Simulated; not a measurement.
# Geometry relaxation, with input and output: C$_{10}$H (part 1 of 3)

The run: geometry relaxation of C$_{10}$H (slab, 11 atoms in the cell). Method and program: DFT PBEsol, scalar-relativistic, plane waves, PAW, spin-polarised.

The structure derives from an entry of the Crystallography Open Database. The input holds or restrains some coordinates. It belongs to a series of runs on one base structure; here: H put at a bridge C-C site.

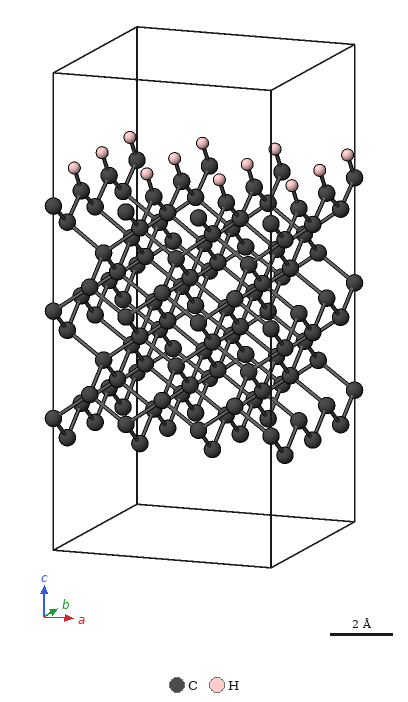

*The starting structure (ball-and-stick view of the 3 × 3 repeat of the cell, with the vacuum cut short, seen slightly off an axis). An atom can appear more than once, as a periodic image.*

Near neighbours in the periodic cell (some may lie outside the picture): C has 2 C at 1.54 Å; C has 4 C at 1.48 to 1.56 Å; C has 2 C at 1.48 Å and 1 H at 1.08 Å; H has 1 C at 1.08 Å.

The input:
```yaml
crystal:
  lattice:
    - [2.5129226041, 0.0, 0.0]
    - [0.0, 2.5129226041, 0.0]
    - [0.0, 0.0, 26.9960707628]
  atoms:
    - { symbol: C, position: [0.0, 0.5, 0.3148606356] }
    - { symbol: C, position: [0.0, 0.0, 0.347771066] }
    - { symbol: C, position: [0.5, 0.0, 0.3806814963] }
    - { symbol: C, position: [0.5, 0.5, 0.4135919267] }
    - { symbol: C, position: [0.0, 0.5, 0.4465023571] }
    - { symbol: C, position: [0.0, 0.0, 0.4793568512] }
    - { symbol: C, position: [0.5, 0.0, 0.512420033] }
    - { symbol: C, position: [0.5, 0.5, 0.5448955816] }
    - { symbol: C, position: [0.0, 0.5, 0.579092942] }
    - { symbol: C, position: [0.0, 0.0, 0.60810642] }
    - { symbol: H, position: [0.0, 0.75, 0.6407037564], spin: 1.0 }
basis:
  ecutwfc: 420
kpoints:
  mp_grid: { grid: [11, 11, 1] }
hamiltonian:
  xc: pbesol
scf:
  occupations: { method: gaussian, width: 0.05 }
output:
  forces: true
  eigenvalues: true
  populations: true
  write_density: true
  write_potential: true
  elf: true
  volumetric_format: npy
magnetization:
  spin_polarized: true
relax:
  adjacent_minimum: "off"
  f_tol: 0.03
  max_steps: 70
  constraints: [{ sites: [0, 1, 2, 3, 4] }]
efield:
  axis: 3
  dipole_correction: true
  ramp_width: 0.04
```

Machine: 2 threads of Arm Neoverse V2, 24 GiB of memory available, shared host.

Launched with:
```bash
dft run input.yaml --threads 2 --pin off --max-ram 5120MiB --backend cpu --events-out ev --progress --plain --runs-dir out
```

Log:
```
Engine: dft, aarch64-unknown-linux-gnu
Pseudopotentials: kind: paw
Pseudopotential: C, paw, valence charge 4, recommended cutoff 420 eV (normal), C.paw
Pseudopotential: H, paw, valence charge 1, recommended cutoff 420 eV (normal), H.paw
Functional definition: PBEsol
  exchange = pbesol_x
  correlation = pbesol_c
Crystal: 11 atoms, lattice volume = 170.474 Å³
Basis set: ecut = 420 eV, 3323 PW (Γ), exchange–correlation on 36×36×384 points (8 copies of the dense FFT grid, shifted against one another)
Bands: 32, of which v1, the nominal top of the filled ones, is band 21 counted from 1 (20 counted from 0)
Symmetry: 2 space group operations
k-points: 36 of 121 (time reversal used)
Non-local potential: C, projectors of the file, l = 0: 2, l = 1: 2, l = 2: 1
Non-local potential: H, projectors of the file, l = 0: 2, l = 1: 1
PAW form: soft (Blöchl's): semilocal exchange-correlation on the pseudo side does not see the compensation charge
PAW frozen core: C, regenerated for the run's functional, and the local potential with it (the file was generated under x = pbe(κ = 0.804, μ = 0.2195149727645171), c = pbe(β = 0.06672455060314922))
PAW one-centre angular grid: C, 110 points (default); XC on 64 Gauss nodes
PAW one-centre angular grid: H, 110 points (default); XC on 64 Gauss nodes
Initial density: superposition of atomic densities (neutral atoms: chi_scale 0, normalization atom)
Starting moments: Σ|m| = 1 μB on 1 of 11 sites
Initial wavefunctions: pseudopotential atomic-orbital guess
Functional: x = pbesol(κ = 0.804, μ = 0.12345679012345678), c = pbesol(β = 0.046)
SCF iter   1: F=—  HF=-2478.962982 eV  |F-HF|=—  |Δ(HF+E_count)|=         —  Δρ=4.51e-2 (↑4.18e-2 ↓4.51e-2)  dr2=9.05e0  dr2_m=3.29e-1  M=0.069 μB ∫|m|=0.184 μB  β_m=0.30  ethr=3.10e-3  p=0.000 e·Å  D=6.80e-7 V/Å  ΔV_dip=-0.00 eV  dr2_dipole=1.30e-2  V_vac-E_F(+/−)=8.45/8.45 eV  ⟨swp⟩=8.3  Hψ=13861  notcnv=0  defer=103
efield: sawtooth ramp at fractional position 0.9578 (placed from the atoms, in the widest stretch of the axis that holds none; the zero of the levels goes with the place), width 0.0400; the density the first Hamiltonian is built on has a dipole p = 0.000 e·Å; the dipole correction subtracts the counter field D = 6.80e-7 V/Å, which shifts the + side's vacuum level by -0.00 eV against the − side's; the planar-averaged density in the ramp window peaks in size at 9.8e-7 e/Å³
preconditioner: auto → LDOS  [metal: Δε(μ)=0.047 eV  Ē_g=16.323 eV  σ=0.050 eV  W_gap=0.45  n_scr=18 (ndim 8)  ℏωp=18.2 eV  f_vac=0.569  D(μ)=0.69/eV (n_scr^D=6)]
spin=Collinear: LDOS preconditioning applied to the charge; magnetization (m = ρ↑ − ρ↓) channel mixes plain (no charge-response kernel on spin).
SCF iter   2: F=—  HF=-2477.282298 eV  |F-HF|=—  |Δ(HF+E_count)|=    1.68e0  Δρ=2.95e-2 (↑2.64e-2 ↓2.95e-2)  dr2=3.37e0  dr2_m=1.87e-1  M=0.054 μB ∫|m|=0.144 μB  β_m=0.30  ethr=3.10e-3  p=0.063 e·Å  D=6.66e-2 V/Å  ΔV_dip=-1.80 eV  dr2_dipole=7.47e-3  V_vac-E_F(+/−)=6.32/8.12 eV  ⟨swp⟩=3.4  Hψ=5076  notcnv=0  defer=428  κ⁻¹=1.0e0(r=1)
SCF iter   3: F=—  HF=-2476.461517 eV  |F-HF|=—  |Δ(HF+E_count)|=   8.21e-1  Δρ=1.09e-2 (↑8.43e-3 ↓1.09e-2)  dr2=1.84e-1  dr2_m=1.01e-1  M=0.038 μB ∫|m|=0.115 μB  β_m=0.30  ethr=3.10e-3  p=0.145 e·Å  D=1.54e-1 V/Å  ΔV_dip=-4.16 eV  dr2_dipole=1.52e-2  V_vac-E_F(+/−)=3.47/7.64 eV  ⟨swp⟩=5.6  Hψ=6366  notcnv=0  defer=440  κ⁻¹=1.6e-2(r=2)
SCF iter   4: F=—  HF=-2476.531726 eV  |F-HF|=—  |Δ(HF+E_count)|=   7.02e-2  Δρ=7.71e-3 (↑5.97e-3 ↓7.71e-3)  dr2=7.83e-2  dr2_m=5.70e-2  M=0.016 μB ∫|m|=0.086 μB  β_m=0.30  ethr=4.49e-4  p=0.143 e·Å  D=1.52e-1 V/Å  ΔV_dip=-4.11 eV  dr2_dipole=7.88e-3  V_vac-E_F(+/−)=3.49/7.60 eV  ⟨swp⟩=3.4  Hψ=3938  notcnv=0  defer=417  κ⁻¹=4.9e-3(r=3)
SCF iter   5: F=—  HF=-2476.572830 eV  |F-HF|=—  |Δ(HF+E_count)|=   4.11e-2  Δρ=4.65e-3 (↑4.64e-3 ↓4.65e-3)  dr2=7.04e-3  dr2_m=3.26e-2  M=0.013 μB ∫|m|=0.064 μB  β_m=0.30  ethr=1.91e-4  p=0.131 e·Å  D=1.39e-1 V/Å  ΔV_dip=-3.76 eV  dr2_dipole=7.36e-5  V_vac-E_F(+/−)=3.83/7.60 eV  ⟨swp⟩=4.6  Hψ=3951  notcnv=0  defer=418  κ⁻¹=3.4e-4(r=4)
SCF iter   6: F=—  HF=-2476.593899 eV  |F-HF|=—  |Δ(HF+E_count)|=   2.11e-2  Δρ=3.49e-3 (↑3.44e-3 ↓3.49e-3)  dr2=3.64e-3  dr2_m=1.82e-2  M=0.010 μB ∫|m|=0.050 μB  β_m=0.30  ethr=1.72e-5  p=0.133 e·Å  D=1.42e-1 V/Å  ΔV_dip=-3.82 eV  dr2_dipole=5.55e-4  V_vac-E_F(+/−)=3.77/7.59 eV  ⟨swp⟩=2.4  Hψ=4119  notcnv=0  defer=407  κ⁻¹=1.9e-4(r=5)
SCF iter   7: F=—  HF=-2476.605997 eV  |F-HF|=—  |Δ(HF+E_count)|=   1.21e-2  Δρ=2.68e-3 (↑2.68e-3 ↓2.50e-3)  dr2=1.05e-3  dr2_m=1.02e-2  M=0.010 μB ∫|m|=0.040 μB  β_m=0.33  ethr=8.87e-6  p=0.132 e·Å  D=1.40e-1 V/Å  ΔV_dip=-3.77 eV  dr2_dipole=4.05e-5  V_vac-E_F(+/−)=3.83/7.60 eV  ⟨swp⟩=2.4  Hψ=3504  notcnv=0  defer=409
Mixer restart at iter 7: flushing history
spin-set hold released at iteration 7 (site moments contracting): the magnetisation degrees of freedom join the quasi-Newton model from the next iteration; the mixer history was flushed
SCF iter   8: F=—  HF=-2476.613139 eV  |F-HF|=—  |Δ(HF+E_count)|=   7.14e-3  Δρ=1.93e-3 (↑1.93e-3 ↓1.85e-3)  dr2=6.71e-4  dr2_m=5.48e-3  M=0.008 μB ∫|m|=0.030 μB  β_m=0.65  ethr=2.57e-6  p=0.132 e·Å  D=1.41e-1 V/Å  ΔV_dip=-3.79 eV  dr2_dipole=1.15e-4  V_vac-E_F(+/−)=3.81/7.60 eV  ⟨swp⟩=2.5  Hψ=3693  notcnv=0  defer=407
density mixer auto → msr1: a metal under ldos (density of states about μ 0.49 of a free-electron gas's, 18 screened modes)
SCF iter   9: F=—  HF=-2476.621561 eV  |F-HF|=—  |Δ(HF+E_count)|=   8.42e-3  Δρ=2.20e-4 (↑2.20e-4 ↓1.86e-4)  dr2=5.34e-5  dr2_m=6.22e-5  M=-0.000 μB ∫|m|=0.004 μB  β_m=0.73  ethr=1.64e-6  p=0.132 e·Å  D=1.40e-1 V/Å  ΔV_dip=-3.79 eV  dr2_dipole=2.10e-5  V_vac-E_F(+/−)=3.81/7.60 eV  ⟨swp⟩=3.6  Hψ=5179  notcnv=0  defer=409
SCF iter  10: F=—  HF=-2476.621636 eV  |F-HF|=—  |Δ(HF+E_count)|=   7.59e-5  Δρ=8.36e-5 (↑8.36e-5 ↓8.11e-5)  dr2=1.32e-5  dr2_m=1.03e-5  M=-0.001 μB ∫|m|=0.002 μB  β_m=0.86  ethr=5.49e-8  p=0.132 e·Å  D=1.41e-1 V/Å  ΔV_dip=-3.80 eV  dr2_dipole=5.28e-6  V_vac-E_F(+/−)=3.80/7.60 eV  ⟨swp⟩=31.2  Hψ=32611  notcnv=0
SCF iter  11: F=—  HF=-2476.621650 eV  |F-HF|=—  |Δ(HF+E_count)|=   1.31e-5  Δρ=2.24e-5 (↑2.06e-5 ↓2.24e-5)  dr2=3.69e-6  dr2_m=1.07e-7  M=-0.000 μB ∫|m|=0.001 μB  β_m=0.71  ethr=3.23e-8  p=0.132 e·Å  D=1.41e-1 V/Å  ΔV_dip=-3.80 eV  dr2_dipole=1.24e-7  V_vac-E_F(+/−)=3.80/7.60 eV  ⟨swp⟩=17.8  Hψ=23198  notcnv=0
SCF iter  12: F=—  HF=-2476.621649 eV  |F-HF|=—  |Δ(HF+E_count)|=   5.32e-7  Δρ=4.58e-6 (↑4.58e-6 ↓3.88e-6)  dr2=5.70e-8  dr2_m=2.42e-8  M=-0.000 μB ∫|m|=0.001 μB  β_m=0.82  ethr=9.00e-9  p=0.133 e·Å  D=1.41e-1 V/Å  ΔV_dip=-3.80 eV  dr2_dipole=2.02e-8  V_vac-E_F(+/−)=3.80/7.60 eV  ⟨swp⟩=17.3  Hψ=21628  notcnv=0
SCF iter  13: F=-2476.621649 eV  HF=-2476.621649 eV  |F-HF|=1.48e-8  |Δ(HF+E_count)|=   3.04e-7  Δρ=2.46e-6 (↑1.71e-6 ↓2.46e-6)  dr2=7.72e-9  dr2_m=5.96e-9  M=-0.000 μB ∫|m|=0.000 μB  ethr=1.39e-10  p=0.133 e·Å  D=1.41e-1 V/Å  ΔV_dip=-3.80 eV  dr2_dipole=1.58e-9  V_vac-E_F(+/−)=3.80/7.60 eV  ⟨swp⟩=15.2  Hψ=18542  notcnv=0
WARN: the starting moments were not kept: the SCF closed with an absolute magnetisation of 4.1e-4 μB, where they sum to 1 μB in size (1 site). That is at most 0.1 of that sum. Measured as dr2_m measures the in/out step, that magnetisation stands 7.0e-8 eV from none, at or under the dr2_threshold of 2.3e-5 eV: it is no larger than a step whose dr2_m would equal this threshold. The system may hold no moment; this SCF shows only that its start led to no more than that. To try another start: raise the starting moments (crystal.atoms[].spin, magnetization.per_species, magnetization.initial_magnetization, or on a non-collinear deck that types none of these the spinor_matrix: blocks that start its atoms; where the total moment is fixed, keep their sum and leave initial_magnetization as it is; typed ones take the place of any that the run laid by itself, positive ones on a crystal's lanthanoids without a Hubbard term where scf.initial_density.shell_occupations: [] is typed) or, if the notice of its spin-set hold's release reads "site moments contracting" or "site moments show no strong build", lengthen the hold (scf.mixing.spin_hold: { on: { confirm: 4 } }). Each may lead to a state that holds a moment. A second SCF, from the converged charge density, with the starting moments and any scf.initial_density.shell_occupations laid on it anew, would have followed, and was not run: the deck does not ask for one (magnetization.retry_lost_moments is false, the default). To let it run, set magnetization.retry_lost_moments: true and run the deck again, where that key's refused combinations let it; where memory then withholds it, that run's warning says so.
SCF 1 converged in 13 iterations: F = -2476.621649 eV  dr2 = 7.72e-9
  greatest PAW one-centre occupation: 0.661 electrons in one spin orbital (limit 2), on the C atom at site 9 (counted from 0), in its partial waves of l = 0
relax step   1: F+E_penalty+E_count = -2476.62164933 eV  Δ(F+E_penalty+E_count) = +0.000e0 eV  max|allowed force component| = 2.320e0 eV/Å  Δτ_max = 0.0000 Å  (13 SCF iters, dr2 threshold 2.25e-5 eV, accepted)
Initial density: handed on by an earlier stage of this run
Starting moments: Σ|m| = 1 μB on 1 of 11 sites; this step starts from the density that it was given
Initial wavefunctions: those handed on with the density
iter 1 solved again at ethr=2.14e-4 eV; its pass at ethr=3.10e-3 eV (dr2=8.76e-2 eV) is discarded
```

Cost: the PBEsol relaxation behind this (11 atoms in its input) needed 4.8 min (wall time) on 2 threads of Arm Neoverse V2. The machine was shared, and the program was a development build.
